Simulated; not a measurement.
The compound is NaScSe2 (space group R-3m, No. 166), taken as the end point of a relaxation with DFT PBE, scalar-relativistic, plane waves, PAW.

```xyz
12
Lattice="3.9397 0.0000 0.0000 -1.9699 3.4119 0.0000 0.0000 0.0000 20.8882" Properties=species:S:1:pos:R:3 pbc="T T T"
Na    0.0000    0.0000    0.0000
Sc    1.9699    1.1373   17.4068
Se    0.0000    2.2746   18.9242
Se    0.0000    0.0000   15.8895
Na    1.9699    1.1373    6.9627
Sc    0.0000    2.2746    3.4814
Se    0.0000    0.0000    4.9987
Se    1.9699    1.1373    1.9640
Na    0.0000    2.2746   13.9255
Sc    0.0000    0.0000   10.4441
Se    1.9699    1.1373   11.9614
Se    0.0000    2.2746    8.9268
```

Bonds are taken as Na–Se below 3.4 Å and Sc–Se below 3.1 Å; no other contact counts. The graph is simplified in the usual way: terminal and isolated atoms are pruned, two-connected atoms become edges.

Derive the underlying net.

The result is a uninodal 6-connected, three-periodic net: Na, Sc and Se are 6-connected nodes. It is the pcu net, known from NaCl, ReO3 and the B-X framework of perovskite. It is a single net, without interpenetration.

```tsv
node	links	point symbol	coordination sequence
Na, Sc and Se	6	4¹²·6³	6 18 38 66 102 146
```

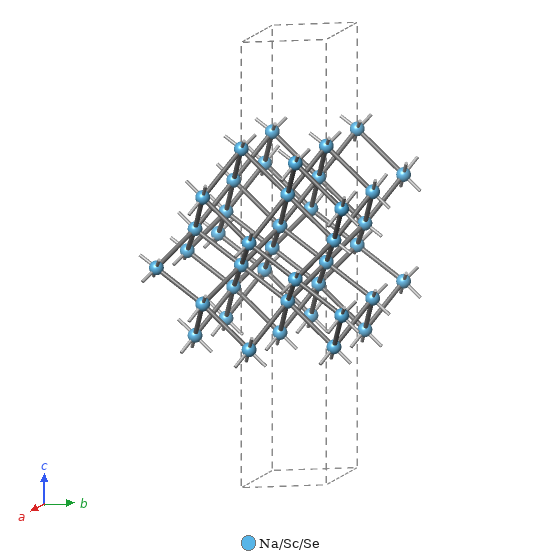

Nodes are coloured by topological kind. Edges to nodes outside the piece are drawn as stubs.

Time and hardware: a run of the PBE cell relaxation behind this (4 atoms in its input) needed 47 s on one thread of AMD EPYC 9R45 (Zen 5), with a peak memory of 0.76 GiB. Command: `dft run input.yaml --threads 1 --pin off --max-ram 3072MiB --backend cpu --events-out ev --progress --plain --runs-dir out`. The host was shared, and the program was a development build.
